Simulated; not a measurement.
**Run report: ZrPt3, geometry relaxation (part 1 of 2)**

System: ZrPt3 (Pm-3m, 4 atoms in the cell).
Method: DFT PBEsol, scalar-relativistic, plane waves, PAW, no spin polarisation.

The structure derives from an entry of the Crystallography Open Database. Figures and captions count atoms from 1; the log counts them from 0 in places.

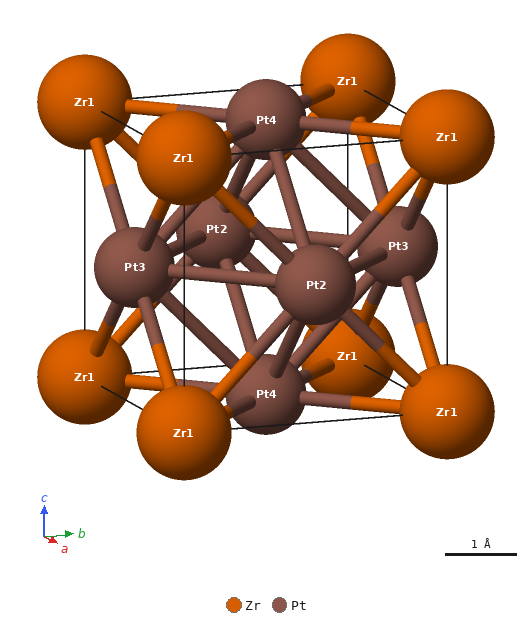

**Figure 1.** The structure as given in the input (ball-and-stick view of the cell of the calculation, seen slightly off an axis; atoms are numbered from 1 in the order of the input). An atom can appear more than once, as a periodic image. Near neighbours in the periodic cell (some may lie outside the picture): Zr has 12 Pt at 2.82 Å; Pt has 8 Pt at 2.82 Å and 4 Zr at 2.82 Å.

Results in brief:

```json
{"quantity": "outcome", "value": "converged"}
{"quantity": "space group (tolerance 0.01 Å)", "value": "Pm-3m (221)"}
{"quantity": "electrons treated", "value": "66"}
{"quantity": "free energy", "value": "−41284.3218 eV"}
{"quantity": "Fermi energy", "value": "22.595 eV"}
{"quantity": "gap on the k-point mesh", "value": "none (metallic)"}
{"quantity": "pressure", "value": "−0.03 GPa"}
{"quantity": "final volume", "value": "63.86 Å³"}
{"quantity": "largest force (length of the vector) at the end", "value": "under 0.001 eV/Å"}
{"quantity": "final cell", "value": "a = 3.997 Å, b = 3.997 Å, c = 3.997 Å, α = 90.00°, β = 90.00°, γ = 90.00°"}
{"quantity": "hardware", "value": "1 thread of Arm Neoverse V2, 24 GiB of memory available, shared host"}
{"quantity": "wall time", "value": "35 s"}
{"quantity": "peak memory", "value": "0.41 GiB"}
```

Remarks:

Spin–orbit coupling is left out, which matters for Pt.

Input:
```yaml
crystal:
  lattice:
    - [3.99, 0.0, 0.0]
    - [0.0, 3.99, 0.0]
    - [0.0, 0.0, 3.99]
  atoms:
    - { symbol: Zr, position: [0.0, 0.0, 0.0] }
    - { symbol: Pt, position: [0.0, 0.5, 0.5] }
    - { symbol: Pt, position: [0.5, 0.0, 0.5] }
    - { symbol: Pt, position: [0.5, 0.5, 0.0] }
basis:
  ecutwfc: 420
kpoints:
  mp_grid: { grid: [10, 10, 10] }
hamiltonian:
  xc: pbesol
scf:
  occupations: { method: gaussian, width: 0.1 }
output:
  forces: true
  stress: true
  eigenvalues: true
  write_density: true
  write_potential: true
  elf: true
  volumetric_format: npy
relax:
  adjacent_minimum: "off"
  f_tol: 0.005
  max_steps: 80
  cell: { stress_tol: 0.05 }
```

Launch command:
```bash
dft run input.yaml --threads 1 --pin off --max-ram 2560MiB --backend cpu --events-out ev --progress --plain --runs-dir out
```

The program's output:
```
Engine: dft, aarch64-unknown-linux-gnu
Pseudopotentials: kind: paw
Pseudopotential: Zr, paw, valence charge 12, recommended cutoff 420 eV (normal), Zr.paw
Pseudopotential: Pt, paw, valence charge 18, recommended cutoff 420 eV (normal), Pt.paw
Functional definition: PBEsol
  exchange = pbesol_x
  correlation = pbesol_c
Crystal: 4 atoms, lattice volume = 63.521 Å³
Basis set: ecut = 420 eV, 1237 PW (Γ), exchange–correlation on 54×54×54 points (8 copies of the dense FFT grid, shifted against one another)
Bands: 40, of which v1, the nominal top of the filled ones, is band 33 counted from 1 (32 counted from 0)
Symmetry: 48 space group operations
Space group: Pm-3m (ITA 221), of the structure as read, at distance tolerance 4.0e-5 Å
k-points: 56 of 1000
Non-local potential: Zr, projectors of the file, l = 0: 3, l = 1: 2, l = 2: 2, l = 3: 2
Non-local potential: Pt, projectors of the file, l = 0: 3, l = 1: 2, l = 2: 2, l = 3: 1
PAW form: soft (Blöchl's): semilocal exchange-correlation on the pseudo side does not see the compensation charge
PAW frozen core: Zr, regenerated for the run's functional, and the local potential with it (the file was generated under x = pbe(κ = 0.804, μ = 0.2195149727645171), c = pbe(β = 0.06672455060314922))
PAW frozen core: Pt, regenerated for the run's functional, and the local potential with it (the file was generated under x = pbe(κ = 0.804, μ = 0.2195149727645171), c = pbe(β = 0.06672455060314922))
PAW one-centre angular grid: Zr, 590 points (default); XC on 64 Gauss nodes
PAW one-centre angular grid: Pt, 590 points (default); XC on 64 Gauss nodes
Initial density: superposition of atomic densities (neutral atoms: chi_scale 0, normalization atom), corrected by the library's trained network
Initial wavefunctions: pseudopotential atomic-orbital guess
Functional: x = pbesol(κ = 0.804, μ = 0.12345679012345678), c = pbesol(β = 0.046)
SCF iter   1: F=—  HF=-41284.321199 eV  |F-HF|=—  |Δ(HF+E_count)|=         —  Δρ=6.20e-3  dr2=1.18e-2  ethr=1.77e-3  ⟨swp⟩=5.3  Hψ=7422  notcnv=0
preconditioner: auto → Kerker (q_TF=auto, 2.746 Å⁻¹)  [metal: Δε(μ)=0.079 eV  Ē_g=10.380 eV  σ=0.100 eV  W_gap=0.42  n_scr=26 (ndim 8)  ℏωp=29.5 eV  f_vac=0.000  D(μ)=0.53/eV (n_scr^D=0)]
SCF iter   2: F=—  HF=-41284.321424 eV  |F-HF|=—  |Δ(HF+E_count)|=   2.25e-4  Δρ=3.41e-3  dr2=3.58e-3  ethr=1.79e-5  ⟨swp⟩=2.0  Hψ=3324  notcnv=0
SCF iter   3: F=—  HF=-41284.320406 eV  |F-HF|=—  |Δ(HF+E_count)|=   1.02e-3  Δρ=2.54e-4  dr2=2.38e-5  ethr=5.43e-6  ⟨swp⟩=2.0  Hψ=3212  notcnv=0
SCF iter   4: F=—  HF=-41284.320460 eV  |F-HF|=—  |Δ(HF+E_count)|=   5.46e-5  Δρ=8.39e-5  dr2=4.72e-6  ethr=3.61e-8  ⟨swp⟩=2.2  Hψ=3207  notcnv=0
SCF iter   5: F=—  HF=-41284.320460 eV  |F-HF|=—  |Δ(HF+E_count)|=   4.06e-7  Δρ=2.33e-5  dr2=2.06e-7  ethr=7.15e-9  ⟨swp⟩=2.1  Hψ=2785  notcnv=0
SCF iter   6: F=-41284.320460 eV  HF=-41284.320460 eV  |F-HF|=8.68e-9  |Δ(HF+E_count)|=   1.59e-9  Δρ=5.09e-6  dr2=1.73e-8  ethr=1.52e-10  ⟨swp⟩=10.4  Hψ=13360  notcnv=0
SCF 1 converged in 6 iterations: F = -41284.320460 eV  dr2 = 1.73e-8
  greatest PAW one-centre occupation: 1.000 electrons in one spin orbital (limit 2), on the Pt atom at site 3 (counted from 0), in its partial waves of l = 0
relax step   1: F+E_penalty+E_count = -41284.32045996 eV  Δ(F+E_penalty+E_count) = +0.000e0 eV  max|allowed force component| = 4.707e-29 eV/Å  Δτ_max = 0.0000 Å  P = +1.302 GPa  Ω = 63.521 Å³  (6 SCF iters, dr2 threshold 1.00e-7 eV, accepted)
Crystal: 4 atoms, lattice volume = 64.652 Å³
Initial density: handed on by an earlier stage of this run
Initial wavefunctions: those handed on with the density
iter 1 solved again at ethr=3.09e-5 eV; its pass at ethr=3.10e-3 eV (dr2=2.04e-2 eV) is discarded
SCF iter   1: F=—  HF=-41284.317547 eV  |F-HF|=—  |Δ(HF+E_count)|=         —  Δρ=3.79e-3  dr2=2.15e-2  ethr=3.09e-5  ⟨swp⟩=1.0  Hψ=9215  notcnv=0
preconditioner: auto → Kerker (q_TF=auto, 2.738 Å⁻¹)  [metal: Δε(μ)=0.092 eV  Ē_g=10.264 eV  σ=0.100 eV  W_gap=0.47  n_scr=26 (ndim 8)  ℏωp=29.2 eV  f_vac=0.000  D(μ)=0.53/eV (n_scr^D=0)]
SCF iter   2: F=—  HF=-41284.313944 eV  |F-HF|=—  |Δ(HF+E_count)|=   3.60e-3  Δρ=1.12e-3  dr2=1.53e-3  ethr=3.09e-5  ⟨swp⟩=1.3  Hψ=2265  notcnv=0
SCF iter   3: F=—  HF=-41284.313699 eV  |F-HF|=—  |Δ(HF+E_count)|=   2.44e-4  Δρ=5.42e-4  dr2=2.53e-4  ethr=2.32e-6  ⟨swp⟩=1.2  Hψ=2251  notcnv=0
SCF iter   4: F=—  HF=-41284.313691 eV  |F-HF|=—  |Δ(HF+E_count)|=   7.95e-6  Δρ=9.40e-5  dr2=1.11e-5  ethr=3.83e-7  ⟨swp⟩=2.0  Hψ=3141  notcnv=0
SCF iter   5: F=—  HF=-41284.313689 eV  |F-HF|=—  |Δ(HF+E_count)|=   2.97e-6  Δρ=2.22e-5  dr2=4.67e-7  ethr=1.69e-8  ⟨swp⟩=2.0  Hψ=3127  notcnv=0
SCF iter   6: F=-41284.313688 eV  HF=-41284.313688 eV  |F-HF|=6.40e-9  |Δ(HF+E_count)|=   9.01e-8  Δρ=5.46e-6  dr2=2.01e-8  ethr=6.06e-10  ⟨swp⟩=8.2  Hψ=13228  notcnv=0
SCF 2 converged in 6 iterations: F = -41284.313688 eV  dr2 = 2.01e-8
relax step   2: F+E_penalty+E_count = -41284.31368843 eV  Δ(F+E_penalty+E_count) = +6.772e-3 eV  max|allowed force component| = 8.257e-29 eV/Å  Δτ_max = 0.0000 Å  P = -3.023 GPa  Ω = 64.652 Å³  energy of the carried Pulay correction = -4.315e-4 eV  (6 SCF iters, dr2 threshold 4.00e-7 eV, rejected (line search))
Crystal: 4 atoms, lattice volume = 63.857 Å³
iter 1 solved again at ethr=1.65e-5 eV; its pass at ethr=3.10e-3 eV (dr2=1.09e-2 eV) is discarded
SCF iter   1: F=—  HF=-41284.323496 eV  |F-HF|=—  |Δ(HF+E_count)|=         —  Δρ=2.67e-3  dr2=1.05e-2  ethr=1.65e-5  ⟨swp⟩=1.0  Hψ=9247  notcnv=0
preconditioner: auto → Kerker (q_TF=auto, 2.743 Å⁻¹)  [metal: Δε(μ)=0.036 eV  Ē_g=10.312 eV  σ=0.100 eV  W_gap=0.20  n_scr=26 (ndim 8)  ℏωp=29.4 eV  f_vac=0.000  D(μ)=0.59/eV (n_scr^D=0)]
SCF iter   2: F=—  HF=-41284.321749 eV  |F-HF|=—  |Δ(HF+E_count)|=   1.75e-3  Δρ=7.75e-4  dr2=7.05e-4  ethr=1.59e-5  ⟨swp⟩=1.2  Hψ=2254  notcnv=0
SCF iter   3: F=—  HF=-41284.321640 eV  |F-HF|=—  |Δ(HF+E_count)|=   1.09e-4  Δρ=3.79e-4  dr2=1.20e-4  ethr=1.07e-6  ⟨swp⟩=1.2  Hψ=2251  notcnv=0
SCF iter   4: F=—  HF=-41284.321611 eV  |F-HF|=—  |Δ(HF+E_count)|=   2.96e-5  Δρ=6.47e-5  dr2=4.94e-6  ethr=1.81e-7  ⟨swp⟩=2.0  Hψ=3141  notcnv=0
SCF iter   5: F=—  HF=-41284.321656 eV  |F-HF|=—  |Δ(HF+E_count)|=   4.47e-5  Δρ=1.62e-5  dr2=2.78e-7  ethr=7.48e-9  ⟨swp⟩=2.0  Hψ=3175  notcnv=0
SCF iter   6: F=—  HF=-41284.321656 eV  |F-HF|=—  |Δ(HF+E_count)|=   5.49e-8  Δρ=3.91e-6  dr2=9.31e-9  ethr=4.21e-10  ⟨swp⟩=2.0  Hψ=3183  notcnv=0
SCF iter   7: F=—  HF=-41284.321656 eV  |F-HF|=—  |Δ(HF+E_count)|=   1.12e-9  Δρ=1.23e-6  dr2=1.41e-9  ethr=1.41e-11  ⟨swp⟩=2.2  Hψ=3183  notcnv=0
SCF iter   8: F=-41284.321656 eV  HF=-41284.321656 eV  |F-HF|=7.28e-12  |Δ(HF+E_count)|=  1.67e-10  Δρ=1.85e-7  dr2=1.55e-11  ethr=1.00e-12  ⟨swp⟩=4.5  Hψ=10889  notcnv=0
SCF 3 converged in 8 iterations: F = -41284.321656 eV  dr2 = 1.55e-11
relax step   3: F+E_penalty+E_count = -41284.32165551 eV  Δ(F+E_penalty+E_count) = -1.196e-3 eV  max|allowed force component| = 6.942e-29 eV/Å  Δτ_max = 0.0000 Å  P = -0.032 GPa  Ω = 63.857 Å³  energy of the carried Pulay correction = -1.291e-4 eV  (8 SCF iters, accepted)
Initial wavefunctions: pseudopotential atomic-orbital guess (no wavefunctions were taken with the density)
iter 1 solved again at ethr=2.87e-8 eV; its pass at ethr=3.10e-3 eV (dr2=1.90e-5 eV) is discarded
SCF iter   1: F=—  HF=-41284.321756 eV  |F-HF|=—  |Δ(HF+E_count)|=         —  Δρ=3.28e-5  dr2=3.02e-8  ethr=2.87e-8  ⟨swp⟩=3.1  Hψ=13548  notcnv=0
preconditioner: auto → Kerker (q_TF=auto, 2.743 Å⁻¹)  [metal: Δε(μ)=0.054 eV  Ē_g=10.328 eV  σ=0.100 eV  W_gap=0.30  n_scr=26 (ndim 8)  ℏωp=29.4 eV  f_vac=0.000  D(μ)=0.57/eV (n_scr^D=0)]
SCF iter   2: F=—  HF=-41284.321800 eV  |F-HF|=—  |Δ(HF+E_count)|=   4.39e-5  Δρ=1.68e-5  dr2=7.66e-9  ethr=4.58e-11  ⟨swp⟩=2.4  Hψ=4083  notcnv=0
SCF iter   3: F=—  HF=-41284.321800 eV  |F-HF|=—  |Δ(HF+E_count)|=   6.17e-8  Δρ=6.55e-7  dr2=6.19e-11  ethr=1.16e-11  ⟨swp⟩=2.6  Hψ=3454  notcnv=0
SCF iter   4: F=-41284.321800 eV  HF=-41284.321800 eV  |F-HF|=7.28e-12  |Δ(HF+E_count)|=  5.09e-11  Δρ=1.32e-7  dr2=3.62e-12  ethr=1.00e-12  ⟨swp⟩=5.5  Hψ=9589  notcnv=0
SCF 4 converged in 4 iterations: F = -41284.321800 eV  dr2 = 3.62e-12
relax step   4: F+E_penalty+E_count = -41284.32180045 eV  Δ(F+E_penalty+E_count) = -1.449e-4 eV  max|allowed force component| = 2.130e-29 eV/Å  Δτ_max = 0.0000 Å  P = -0.033 GPa  Ω = 63.857 Å³  stress off target by 3.32e-2 GPa  SCF on the basis re-selected at this cell (its energy is not comparable with the rows above)  (4 SCF iters)
```

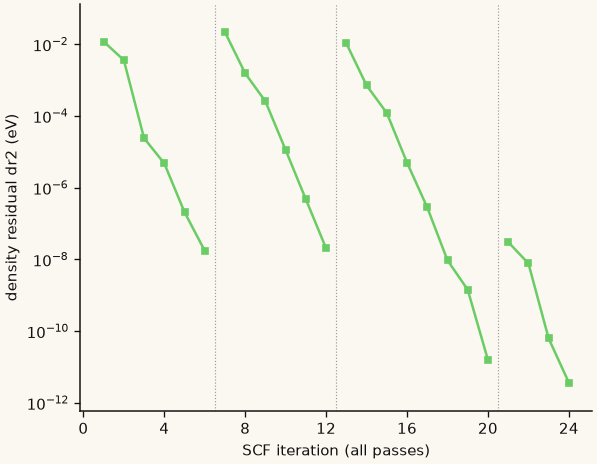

**Figure 2.** Convergence of the self-consistent field: density residual dr2 against the SCF iteration. The dotted lines part the SCF passes of the relaxation: geometry steps, rejected trials and re-solves on a re-selected basis. The passes take 6, 6, 8 and 4 iterations.
